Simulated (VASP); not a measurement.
# TiNb: 7 runs along one coordinate

System: TiNb (2 atoms in the cell).
Method: Kohn-Sham DFT of a periodic cell, PBEsol, VASP PAW PBE potentials, recommended, no spin polarisation (VASP 6.6.1).

The 7 runs differ only in the geometry, by an even scaling of the cell at fixed fractional positions. The structure derives from a Materials Project entry.

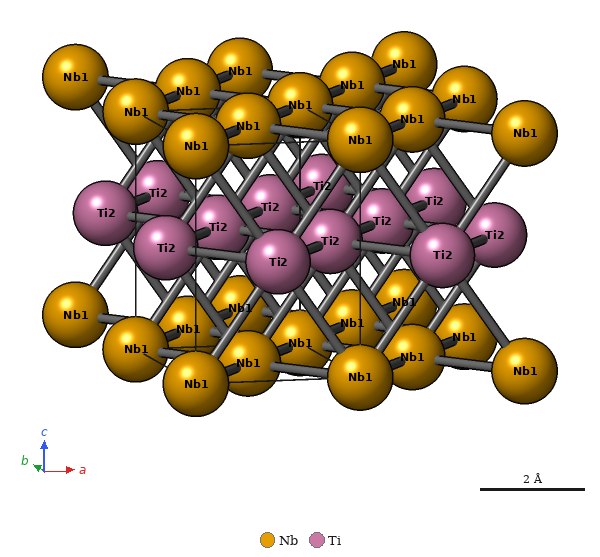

Figure 1. The structure of run 4 (ball-and-stick view of the cell 2 times as large as that of the calculation, set on its symmetry axes, repeated 2 × 2 × 1, seen slightly off an axis; atoms are numbered from 1 in the order of the input).

### INCAR of run 4
```
PREC = Accurate ; ENCUT = 520
EDIFF = 1E-7 ; ISMEAR = -1
SIGMA = 0.05 ; LREAL = False
LASPH = True ; NELM = 60
ALGO = Normal ; ISIF = 2
LWAVE = False ; LCHARG = False
GGA = PS ; NBANDS = 20
```

### KPOINTS of run 4
```
regular mesh
0
Gamma
  10 10 6
```

### POSCAR of run 4
```
TiNb
1.0
    1.6410044300     -2.3180454500      0.0000000000
    1.6410044300      2.3180454500      0.0000000000
    0.0000000000      0.0000000000      4.6459459700
Nb Ti
1 1
Direct
    0.0000000000      0.0000000000      0.0000000000
    0.5000000000      0.5000000000      0.5000000000
```

Command:
```bash
cat potpaw_PBE.64/Nb_sv/POTCAR potpaw_PBE.64/Ti_sv/POTCAR > POTCAR
mpirun -np 1 vasp_std > vasp.out
```

Lattice vectors (Å) and fractional positions of run 4:
```
   1.641004   -2.318045    0.000000
   1.641004    2.318045    0.000000
   0.000000    0.000000    4.645946
Nb  0.000000  0.000000  0.000000
Ti  0.500000  0.500000  0.500000
```

Run 3 differs from it as follows:
```diff
-    1.6410044300     -2.3180454500      0.0000000000
-    1.6410044300      2.3180454500      0.0000000000
-    0.0000000000      0.0000000000      4.6459459700
+    1.6299906456     -2.3024876292      0.0000000000
+    1.6299906456      2.3024876292      0.0000000000
+    0.0000000000      0.0000000000      4.6147641850
```

### Results, with one run withheld

```csv
run,volume per atom (Å³),"free energy per atom, from the lowest run given (meV)",pressure (GPa)
1,16.612,2.30,2.53
2,16.966,0.00,−0.60
3,17.319,?,?
4,17.673,14.58,−6.05
5,18.026,30.35,−8.42
6,18.380,51.12,−10.57
7,18.733,76.43,−12.53
```

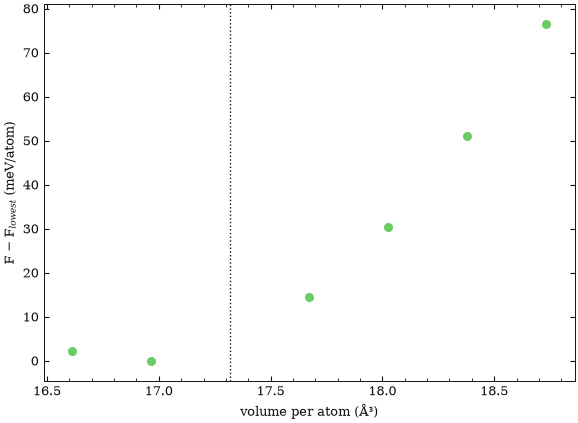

Figure 2. Free energy per atom of the runs given; the dotted line marks run 3.

Estimate the energy of run 3 from the others.

A cubic polynomial in V^(−2/3) (the Birch–Murnaghan form), fitted to the 6 runs given, misses them by at most 0.02 meV per atom. With x = V^(−2/3) − 0.14721 Å⁻², it reads F = 15.794 − 6946.1 x + 7.6594e+05 x² − 1.4481e+06 x³ (meV per atom). At run 3 it gives 4.28 meV per atom, and the run itself gives 4.27. The slope of the fit gives a pressure −dF/dV of −3.34 GPa there, and the run prints −3.45 GPa. The two needn't agree exactly: the fit is approximate, and the printed stress carries an error of its own. The fit has its minimum at 16.907 Å³ per atom, where V d²F/dV² gives 145 GPa. Cell shape and fractional positions are held, so this is the stiffness under even scaling; the relaxed bulk modulus wasn't computed.

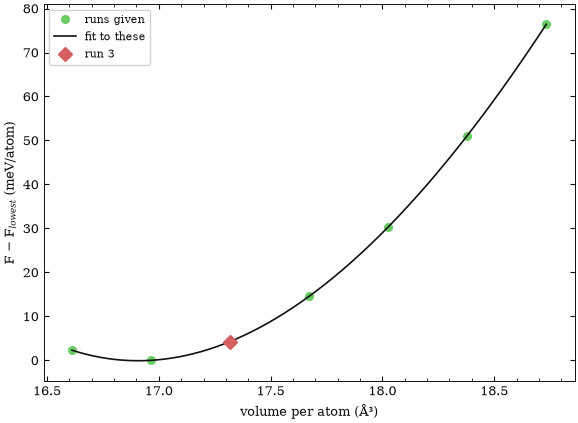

Figure 3. The fit and the withheld run.

### OSZICAR and lines of OUTCAR (run 3)
```
N       E                     dE             d eps       ncg     rms          rms(c)
DAV:   1     0.291211168670E+03    0.29121E+03   -0.13061E+04  4960   0.143E+03
DAV:   2     0.569144187847E+01   -0.28552E+03   -0.27869E+03  5096   0.479E+02
DAV:   3    -0.198217758541E+02   -0.25513E+02   -0.24606E+02  9348   0.119E+02
DAV:   4    -0.211516026168E+02   -0.13298E+01   -0.13194E+01  5784   0.234E+01
DAV:   5    -0.212120880915E+02   -0.60485E-01   -0.60432E-01  7952   0.480E+00    0.122E+01
DAV:   6    -0.212420675922E+02   -0.29980E-01   -0.28767E+01  5616   0.420E+01    0.106E+01
DAV:   7    -0.194402064229E+02    0.18019E+01   -0.21663E+01  6268   0.215E+01    0.402E+00
DAV:   8    -0.192099214495E+02    0.23028E+00   -0.15402E+00  5628   0.878E+00    0.124E+00
DAV:   9    -0.192245616841E+02   -0.14640E-01   -0.12522E-01  7364   0.254E+00    0.724E-01
DAV:  10    -0.192276073187E+02   -0.30456E-02   -0.12601E-02  6168   0.113E+00    0.126E-01
DAV:  11    -0.192272965237E+02    0.31080E-03   -0.19639E-03  7272   0.458E-01    0.157E-01
DAV:  12    -0.192272506273E+02    0.45896E-04   -0.23988E-04  5972   0.128E-01    0.824E-02
DAV:  13    -0.192272328592E+02    0.17768E-04   -0.71004E-05  5704   0.726E-02    0.250E-02
DAV:  14    -0.192272311347E+02    0.17245E-05   -0.25948E-05  6444   0.341E-02    0.332E-03
DAV:  15    -0.192272307644E+02    0.37027E-06   -0.95912E-07  6852   0.848E-03    0.147E-03
DAV:  16    -0.192272308017E+02   -0.37278E-07   -0.15255E-07  2992   0.258E-03
   1 F= -.19227231E+02 E0= -.19212746E+02  d E =-.289699E-01
[... from OUTCAR:]
  free energy    TOTEN  =       -19.22723080 eV
  energy without entropy =      -19.19826091  energy(sigma->0) =      -19.21274585
 E-fermi :   9.7936     XC(G=0): -12.2512     alpha+bet :-18.1239
  free  energy   TOTEN  =       -19.2272308017 eV
  energy  without entropy=      -19.1982609053  energy(sigma->0) =      -19.21274585
```

Wall-clock times with 2 atoms in the input: PBEsol single point, 30 s; PBEsol equation of state (6 runs), 30 to 33 s each. They ran on one MPI rank of Intel Xeon 6975P-C (Granite Rapids). This isn't a like-for-like benchmark. The hosts were shared, so the times are rough.
